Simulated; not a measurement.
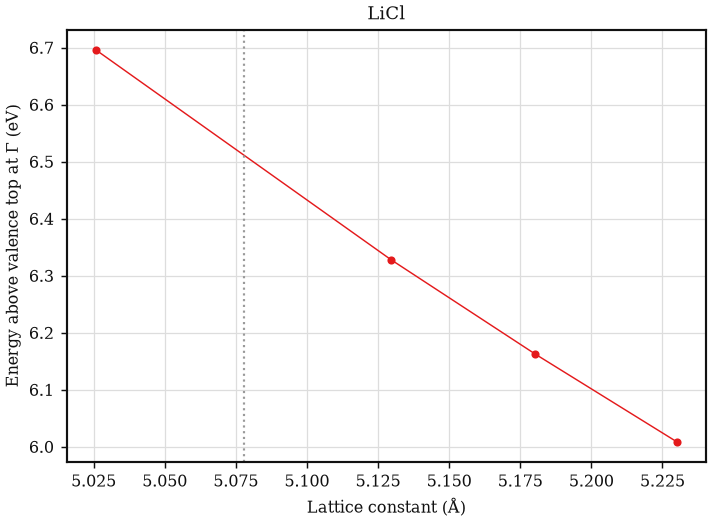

Lowest conduction level at Γ, counted from the valence-band top at Γ. One run is left out (dotted line).

System: rocksalt LiCl, space group Fm-3m, 2 atoms in the primitive cell. The cell is scaled uniformly. PBE, built-in PAW set, no spin polarisation, no spin-orbit coupling, 9×9×9 k mesh, 420 eV cutoff, Fermi-Dirac smearing of 0.03 eV.

| cell | Γ (eV) | pressure (GPa) |
| --- | --- | --- |
| a = 5.026 Å | 6.70 | 2.7 |
| a = 5.130 Å | 6.33 | 0.4 |
| a = 5.180 Å | 6.16 | −0.5 |
| a = 5.230 Å | 6.01 | −1.3 |

Q: Fill in the row for a = 5.078 Å.

A: A fit through the other points against the logarithm of the volume gives 6.51 eV at Γ (a straight line). The run itself gives 6.51 eV, within 0.01 eV of the estimate.

LDA, GGA and most meta-GGA functionals understate gaps. A mesh with an odd division misses points of the zone boundary, where a smaller gap can lie.

Time and hardware: 5 timed runs behind this (inputs of 2 atoms) took 1.2 to 7.6 s of wall time each (median 1.2 s), on one thread (processor not recorded). The program was a development build.
